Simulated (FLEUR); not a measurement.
**A series of single points on Ta2C**

System: Ta2C (P-3m1, 3 atoms in the cell).
Method: Kohn-Sham DFT of a periodic cell, PBE, all-electron, no spin polarisation (FLEUR MaX-R8.1 (later development tree)).

The 7 runs differ only in the geometry, by an even scaling of the cell at fixed fractional positions. The structure derives from an entry of the Crystallography Open Database.

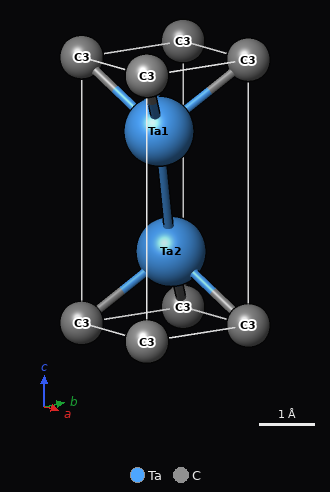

Figure 1. The structure of run 4 (ball-and-stick view of the cell of the calculation, seen slightly off an axis; atoms are numbered from 1 in the order of the input).

**Input of run 4**
```
<?xml version="1.0" encoding="UTF-8" standalone="no"?>
<fleurInput fleurInputVersion="0.39">
   <comment>
      Ta2C                                                                                                
   </comment>
   <calculationSetup>
      <cutoffs Kmax="4.93" Gmax="15.3" GmaxXC="15.3" numbands="0"/>
      <scfLoop itmax="60" minDistance="0.00001" maxIterBroyd="15" imix="Anderson" alpha="0.05" precondParam="0.0" spinf="2.0" sdNocoIR="T"/>
      <coreElectrons ctail="T" frcor="F" kcrel="0" coretail_lmax="0"/>
      <xcFunctional name="pbe" relativisticCorrections="F"/>
      <magnetism jspins="1"/>
      <soc l_soc="F" theta="0.0" phi="0.0" spav="F"/>
      <expertModes spex="0" secvar="F"/>
      <geometryOptimization l_f="T" forcealpha="1.0" forcemix="BFGS" epsdisp="0.0005" epsforce="0.0002"/>
      <ldaU l_linMix="F" mixParam="0.05" spinf="1.0"/>
   </calculationSetup>
   <cell>
      <bzIntegration valenceElectrons="58.0" mode="hist" fermiSmearingEnergy="0.00183747">
         <kPointListSelection listName="default-1"/>
         <!-- k-points included here -->
         <xi:include xmlns:xi="http://www.w3.org/2001/XInclude" href="kpts.xml"> </xi:include>
      </bzIntegration>
      <!-- symmetry operations included here -->
      <xi:include xmlns:xi="http://www.w3.org/2001/XInclude" href="sym.xml"> </xi:include>
      <bulkLattice scale="1.0">
         <bravaisMatrix>
            <row-1>    5.8693003703951403     0.0000000000000000     0.0000000000000000</row-1>
            <row-2>   -2.9346501851975701     5.0829632231769839     0.0000000000000000</row-2>
            <row-3>    0.0000000000000000     0.0000000000000000     9.3473413027214391</row-3>
         </bravaisMatrix>
      </bulkLattice>
   </cell>
   <atomSpecies>
      <species name="Tantalum (Ta)" element="Ta" atomicNumber="73">
         <mtSphere radius="2.29" gridPoints="781" logIncrement="0.017"/>
         <atomicCutoffs lmax="9" lnonsphr="7"/>
         <electronConfig flipSpins="F">
            <coreConfig>(1s1/2) (2s1/2) (2p1/2) (2p3/2) (3s1/2) (3p1/2) (3p3/2) (4s1/2) (3d3/2) (3d5/2) (4p1/2) (4p3/2) (4d3/2) (4d5/2)</coreConfig>
            <valenceConfig>(5s1/2) (5p1/2) (5p3/2) (6s1/2) (4f5/2) (4f7/2) (5d3/2) (5d5/2)</valenceConfig>
            <stateOccupation state="(5d3/2)" spinUp="0.600000" spinDown="0.600000"/>
            <stateOccupation state="(5d5/2)" spinUp="0.900000" spinDown="0.900000"/>
         </electronConfig>
         <energyParameters s="6" p="6" d="5" f="4"/>
         <lo type="SCLO" l="0" n="5" eDeriv="0"/>
         <lo type="SCLO" l="1" n="5" eDeriv="0"/>
         <lo type="SCLO" l="2" n="5" eDeriv="2"/>
         <lo type="SCLO" l="3" n="4" eDeriv="2"/>
      </species>
      <species name="Carbon (C)" element="C" atomicNumber="6">
         <mtSphere radius="1.42" gridPoints="483" logIncrement="0.021"/>
         <atomicCutoffs lmax="8" lnonsphr="6"/>
         <electronConfig flipSpins="F">
            <coreConfig>(1s1/2)</coreConfig>
            <valenceConfig>(2s1/2) (2p1/2) (2p3/2)</valenceConfig>
            <stateOccupation state="(2p1/2)" spinUp="0.333333" spinDown="0.333333"/>
            <stateOccupation state="(2p3/2)" spinUp="0.666667" spinDown="0.666667"/>
         </electronConfig>
         <energyParameters s="2" p="2" d="3" f="4"/>
         <lo type="SCLO" l="0" n="2" eDeriv="2"/>
         <lo type="SCLO" l="1" n="2" eDeriv="2"/>
         <lo type="SCLO" l="2" n="3" eDeriv="2"/>
      </species>
   </atomSpecies>
   <atomGroups>
      <atomGroup species="Tantalum (Ta)">
         <relPos label="                   1">-1.000/3.000 1.000/3.000 -.2520100000</relPos>
         <relPos label="                   2">1.000/3.000 -1.000/3.000 .2520100000</relPos>
         <force calculate="T" relaxXYZ="TTT"/>
      </atomGroup>
      <atomGroup species="Carbon (C)">
         <relPos label="                   3">.0000000000 .0000000000 .0000000000</relPos>
         <force calculate="T" relaxXYZ="TTT"/>
      </atomGroup>
   </atomGroups>
   <output dos="F" band="F" slice="F">
      <checks vchk="F" cdinf="F"/>
      <bandDOS minEnergy="-.5*Htr" maxEnergy="0.5*Htr" sigma="0.015" storeEVData="T"/>
      <vacuumDOS vacdos="F" integ="F" star="F" nstars="0" locx1="0.0" locy1="0.0" locx2="0.0" locy2="0.0" nstm="0" tworkf="0.0"/>
      <unfoldingBand unfoldBand="F" supercellX="1" supercellY="1" supercellZ="1"/>
      <plotting iplot="0" polar="F">
         <plot TwoD="T" vec1="  1.0  0.0  0.0" vec2="  0.0  1.0  0.0" vec3="  0.0  0.0  1.0" zero="  0.0  0.0  0.0" file="plot"/>
      </plotting>
      <chargeDensitySlicing numkpt="0" minEigenval="0.0" maxEigenval="0.0" nnne="0" pallst="F"/>
      <specialOutput eonly="F"/>
      <moessbauerParams electricFieldGradient="T" isomerShift="T" coreHyperfine="T" valenceHyperfine="T"/>
      <magneticCircularDichroism mcd="F" energyLo="-10.0" energyUp="0.0"/>
   </output>
  <!-- We include the file relax.xml here to enable relaxations (see documentation) -->
  <xi:include xmlns:xi="http://www.w3.org/2001/XInclude" href="relax.xml"> <xi:fallback/> </xi:include>
</fleurInput>
```

Command:
```bash
inpgen -f crystal.txt -profile fastHighL; fleur_MPI
```

Run 3 has the same physical settings and fractional positions; its lattice vectors (Å) are:
```
   3.085054    0.000000    0.000000
  -1.542527    2.671735    0.000000
   0.000000    0.000000    4.913202
```

**Results, with one run withheld**

| run | volume per atom (Å³) | free energy per atom, from the lowest run given (meV) |
| --- | --- | --- |
| 1 | 12.948 | 73.11 |
| 2 | 13.223 | 37.71 |
| 3 | 13.499 | ? |
| 4 | 13.774 | 2.31 |
| 5 | 14.050 | 0.00 |
| 6 | 14.325 | 6.67 |
| 7 | 14.601 | 21.52 |

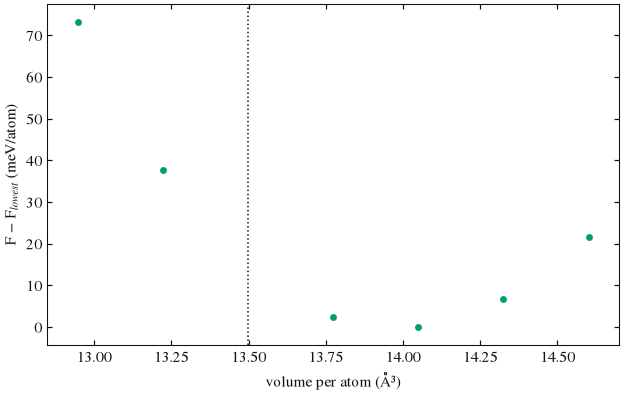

Figure 2. Free energy per atom of the runs given; the dotted line marks run 3.

Fit the runs given and predict run 3.

A cubic polynomial in V^(−2/3) (the Birch–Murnaghan form), fitted to the 6 runs given, misses them by at most 0.03 meV per atom. With x = V^(−2/3) − 0.17382 Å⁻², it reads F = 1.6788 + 2670.8 x + 8.995e+05 x² + 5.0072e+05 x³ (meV per atom). At run 3 it gives 14.47 meV per atom, and the run itself gives 14.51. The fit has its minimum at 13.978 Å³ per atom, where V d²F/dV² gives 272 GPa. Cell shape and fractional positions are held, so this is the stiffness under even scaling; the relaxed bulk modulus wasn't computed.

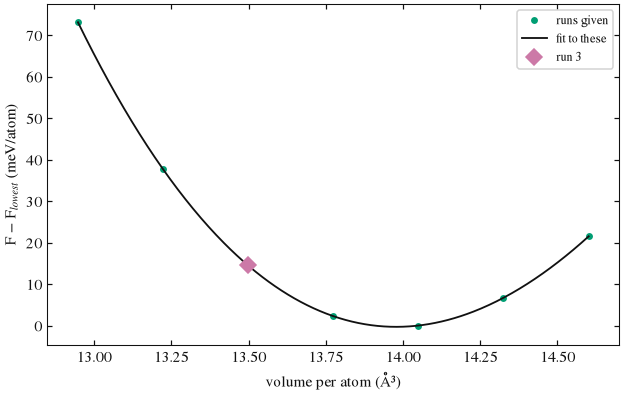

Figure 3. The fit and the withheld run.

**End of the output (run 3)**
```
[...]

 Iteration:    11   Distance:       0.00665510 me/bohr^3
Nuclear radius smaller than smallest radial mesh point for atom type 2 -- skipping its core isomer shift
Nuclear radius smaller than smallest radial mesh point for atom type 2 -- skipping its isomer shift

 Iteration:    12   Distance:       0.00502554 me/bohr^3
Nuclear radius smaller than smallest radial mesh point for atom type 2 -- skipping its core isomer shift
Nuclear radius smaller than smallest radial mesh point for atom type 2 -- skipping its isomer shift

 Iteration:    13   Distance:       0.00056506 me/bohr^3
Nuclear radius smaller than smallest radial mesh point for atom type 2 -- skipping its core isomer shift
Nuclear radius smaller than smallest radial mesh point for atom type 2 -- skipping its isomer shift

 Iteration:    14   Distance:       0.00013866 me/bohr^3
Nuclear radius smaller than smallest radial mesh point for atom type 2 -- skipping its core isomer shift
Nuclear radius smaller than smallest radial mesh point for atom type 2 -- skipping its isomer shift

 Iteration:    15   Distance:       0.00005222 me/bohr^3
Nuclear radius smaller than smallest radial mesh point for atom type 2 -- skipping its core isomer shift
Nuclear radius smaller than smallest radial mesh point for atom type 2 -- skipping its isomer shift

 Iteration:    16   Distance:       0.00004841 me/bohr^3
Nuclear radius smaller than smallest radial mesh point for atom type 2 -- skipping its core isomer shift
Nuclear radius smaller than smallest radial mesh point for atom type 2 -- skipping its isomer shift

 Iteration:    17   Distance:       0.00001928 me/bohr^3
Nuclear radius smaller than smallest radial mesh point for atom type 2 -- skipping its core isomer shift
Nuclear radius smaller than smallest radial mesh point for atom type 2 -- skipping its isomer shift

 Iteration:    18   Distance:       0.00000981 me/bohr^3

 ********************************************************************
 Run finished successfully
 Stop message:
   all done
 ********************************************************************
```

Notes: Spin–orbit coupling is left out, which matters for Ta.

Wall times with 3 atoms in the input: PBE equation of state (6 runs), 2.5 to 3.4 min each; PBE single point, 4.8 min. They ran on one thread of Arm Neoverse V1. This isn't a like-for-like benchmark. The hosts were shared with other jobs, which can slow a run.
